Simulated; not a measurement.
# IrO2 (P4_2/mnm): cell relaxations under several functionals

A script is to give cell relaxations under several functionals; the system is IrO2 (P4_2/mnm).

A COD entry behind a cell of this session may itself be a prediction, so a difference from it is no test against experiment.

Program: an electronic-structure code through its Python package. The levels of theory stand in the script. These are calculated values, not measurements.

### 1 Starting point

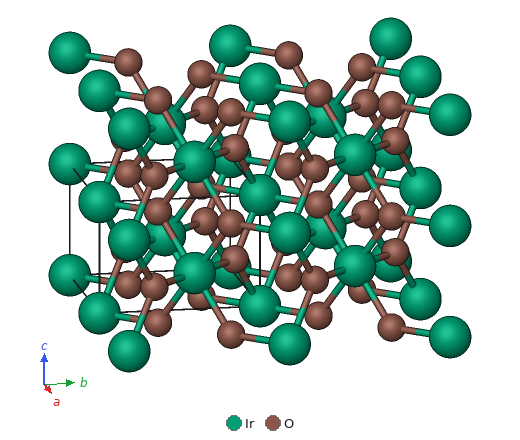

The structure that the script starts from, seen slightly off an axis (iridium teal, oxygen brown). 2×2×2 cells are drawn. Atoms on cell faces are repeated.

No structure file is read: the coordinates are typed or built in the script.

### 2 Script

iro2_lattice.py reads:

```python
import warnings

import dft as az
from ase import Atoms
import numpy as np

K_SPACING = 0.29
OCCUPATIONS = "fermi_dirac"
SIGMA = 0.15
FMAX = 0.01

def edges_and_angles(cell):
    cell = np.asarray(cell)
    a, b, c = np.linalg.norm(cell, axis=1)
    cosines = cell[1] @ cell[2] / (b * c), cell[0] @ cell[2] / (a * c), cell[0] @ cell[1] / (a * b)
    return (a, b, c, *np.degrees(np.arccos(cosines)))

warnings.simplefilter("ignore", az.DeckWarning)

atoms = Atoms(
    ["Ir", "Ir", "O", "O", "O", "O"],
    scaled_positions=[
        (0.0, 0.0, 0.0),
        (0.5, 0.5, 0.5),
        (0.3077, 0.3077, 0.0),
        (0.1923, 0.8077, 0.5),
        (0.6923, 0.6923, 0.0),
        (0.8077, 0.1923, 0.5),
    ],
    cell=[
        (4.5051, 0.0, 0.0),
        (0.0, 4.5051, 0.0),
        (0.0, 0.0, 3.1586),
    ],
    pbc=True,
)
crystal = az.Crystal.from_ase(atoms)

model = (
    crystal.calculation()
    .kpoints(spacing=K_SPACING)
    .occupations(OCCUPATIONS, width=SIGMA)
    .relax(cell=True, force_tolerance=FMAX)
)

levels = [("pbesol", "none"), ("revpbe", "d3bj"), ("r2scan", "d4"), ("r2scan", "none")]
print("level            a       b       c    alpha   beta  gamma  V/atom  steps")
for name, dispersion in levels:
    seen = []
    run = model.functional(name, dispersion=dispersion).session().plan()
    res = run.execute(on_event=lambda e: seen.append(e) if e["event"] == "relax_step" else None)
    cell = res.lattice.cell_ang
    label = name if dispersion == "none" else f"{name}+{dispersion}"
    print("{:13s} {:7.4f} {:7.4f} {:7.4f} {:6.2f} {:6.2f} {:6.2f}".format(label, *edges_and_angles(cell)), f"{abs(np.linalg.det(cell)) / len(res.lattice.sites):7.3f} {len(seen):5d}")
```

### 3 The calls as engine input

The package turns the script's settings into the engine's input (first run):

```yaml
crystal:
  lattice:
    - [4.5051, 0.0, 0.0]
    - [0.0, 4.5051, 0.0]
    - [0.0, 0.0, 3.1586]
  atoms:
    - { symbol: Ir, position: [0.0, 0.0, 0.0] }
    - { symbol: Ir, position: [0.5, 0.5, 0.5] }
    - { symbol: O, position: [0.3077, 0.3077, 0.0] }
    - { symbol: O, position: [0.1923, 0.8077, 0.5] }
    - { symbol: O, position: [0.6923, 0.6923, 0.0] }
    - { symbol: O, position: [0.8077, 0.1923, 0.5] }
kpoints:
  mp_grid:
    kspacing: 0.29
hamiltonian:
  xc: pbesol
  dispersion: none
scf:
  occupations:
    method: fermi_dirac
    width: 0.15
relax:
  f_tol: 0.01
  cell: {}
```

### 4 Running it

On the command line:

```bash
python iro2_lattice.py
```

Log:

```text
level            a       b       c    alpha   beta  gamma  V/atom  steps
pbesol         4.4748  4.4748  3.1537  90.00  90.00  90.00  10.525     6
revpbe+d3bj    4.5067  4.5067  3.1726  90.00  90.00  90.00  10.739     6
r2scan+d4      4.4805  4.4805  3.1584  90.00  90.00  90.00  10.568     5
r2scan         4.4905  4.4905  3.1613  90.00  90.00  90.00  10.624     4
```

Run time: 1.7 min. Hardware: 1 thread of Arm Neoverse V1, shared host; peak memory 0.6 GiB.

### 5 What each run gave

From the records of these 4 runs:

| run | functional | dispersion | energy (eV/atom) | final volume (Å³/atom) | pressure (GPa) | SCF cycles in all | CPU time (s) |
| --- | --- | --- | --- | --- | --- | --- | --- |
| 1 | pbesol | none | -4306.1026 | 10.52 | 0.00 | 29 | 16 |
| 2 | revpbe | d3bj | -4360.3795 | 10.74 | 0.00 | 27 | 16 |
| 3 | r2scan | d4 | -4361.3135 | 10.57 | 0.01 | 23 | 38 |
| 4 | r2scan | none | -4361.1960 | 10.62 | 0.05 | 20 | 29 |

Energies are free energies F = E - TS of the smeared occupations. Totals under unlike functionals or potentials can't be compared directly.

### 6 Path of the relaxation of run 1

Step by step:

| step | energy from step 1 (eV/cell) | largest force component (eV/Å) | pressure (GPa) | volume (Å³) |
| --- | --- | --- | --- | --- |
| 1 | 0.0000 | 0.1039 | -4.20 | 64.11 |
| 2 | -0.0186 | 0.0194 | -0.14 | 63.19 |
| 3 | -0.0188 | 0.0060 | 0.04 | 63.17 |
| 4 | -0.0147 | 0.0062 | -0.09 | 63.17 |
| 5 | -0.0148 | 0.0003 | 0.00 | 63.15 |
| 6 | -0.0147 | 0.0003 | 0.00 | 63.15 |

Step 1 is the start. Steps 4, 6 each repeat the geometry before them on a plane-wave basis chosen anew, so the energy can jump there without any move.

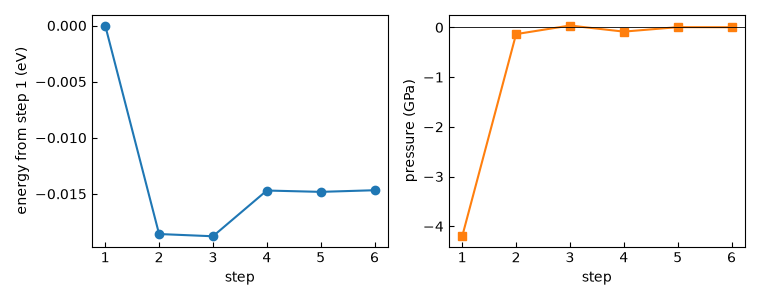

Energy and pressure along the relaxation.

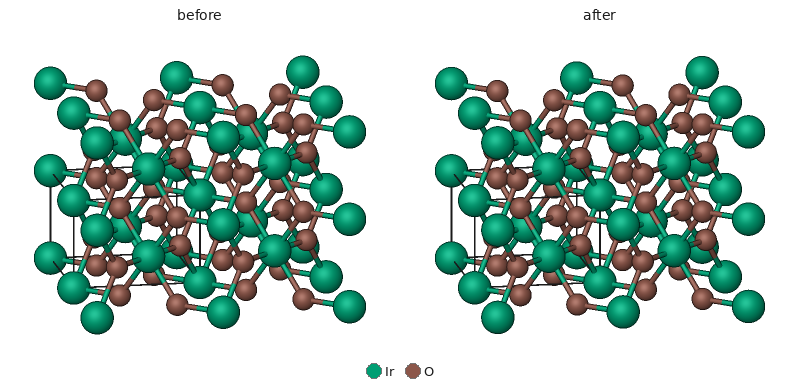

The structure before (left) and after (right) the relaxation, drawn at the same scale. The change is too small to see at this scale.

|  | before | after | change |
| --- | --- | --- | --- |
| a (Å) | 4.505 | 4.475 | -0.7 % |
| b (Å) | 4.505 | 4.475 | -0.7 % |
| c (Å) | 3.159 | 3.154 | -0.2 % |
| volume (Å³/atom) | 10.68 | 10.52 | -1.5 % |
| shortest distance (Å) | 1.960 | 1.954 | -0.3 % |
| space group (0.01 Å) | P4_2/mnm | P4_2/mnm | same |

The run keeps the 16 symmetry operations of the start, so it could not have lowered the symmetry.

### 7 The relaxation of run 4, step by step

Relaxation path:

```
step  energy from step 1 (eV/cell)  largest force component (eV/Å)  pressure (GPa)  volume (Å³)
   1                        0.0000                          0.0801           -1.47        64.11
   2                       -0.0031                          0.0098           -0.10        63.76
   3                       -0.0032                          0.0033            0.04        63.75
   4                       -0.0029                          0.0034            0.05        63.75
```

Step 1 is the start. Step 4 repeats the geometry before it on a plane-wave basis chosen anew for that cell, so its energy need not be comparable with the rows above.

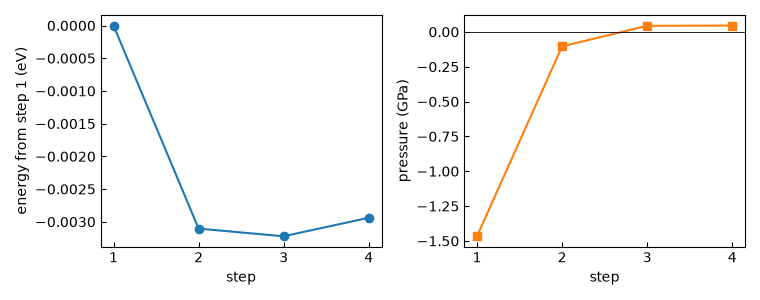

Energy and pressure along the relaxation.

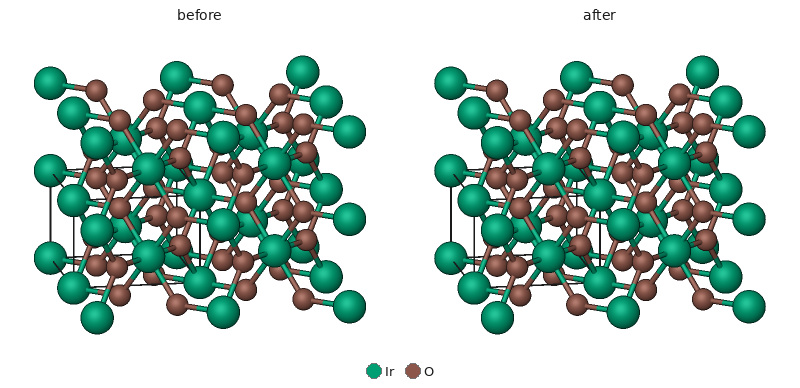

The structure before (left) and after (right) the relaxation, drawn at the same scale. The change is too small to see at this scale.

|  | before | after | change |
| --- | --- | --- | --- |
| a (Å) | 4.505 | 4.490 | -0.3 % |
| b (Å) | 4.505 | 4.490 | -0.3 % |
| c (Å) | 3.159 | 3.161 | +0.1 % |
| volume (Å³/atom) | 10.68 | 10.62 | -0.6 % |
| shortest distance (Å) | 1.960 | 1.959 | -0.1 % |
| space group (0.01 Å) | P4_2/mnm | P4_2/mnm | same |

The run keeps the 16 symmetry operations of the start, so it could not have lowered the symmetry.

### 8 Results

| quantity | value |
| --- | --- |
| runs compared | 4 |
| relaxed volume | 10.52 (pbesol) to 10.74 Å³/atom (revpbe d3bj) |

From smallest to largest: PBEsol (10.52 Å³ an atom, -1.5 % against the start), r2SCAN+D4 (10.57 Å³ an atom, -1.1 % against the start), r2SCAN (10.62 Å³ an atom, -0.6 % against the start) and revPBE+D3BJ (10.74 Å³ an atom, +0.5 % against the start). The spread is 2.0 % in volume. In run 1, over 3 moves the cell shrank by 1.5 % in volume, and the space group stayed P4_2/mnm. In run 4, over 2 moves the cell shrank by 0.6 % in volume, and the space group stayed P4_2/mnm. Reading the output:
- No spin polarisation was allowed.
- The mesh is modest for a metal, so energies can be off by several to tens of meV an atom and pressures by half a GPa or more; differences at equal mesh fare better.
- Spin-orbit coupling, which matters for elements this heavy, is left out.
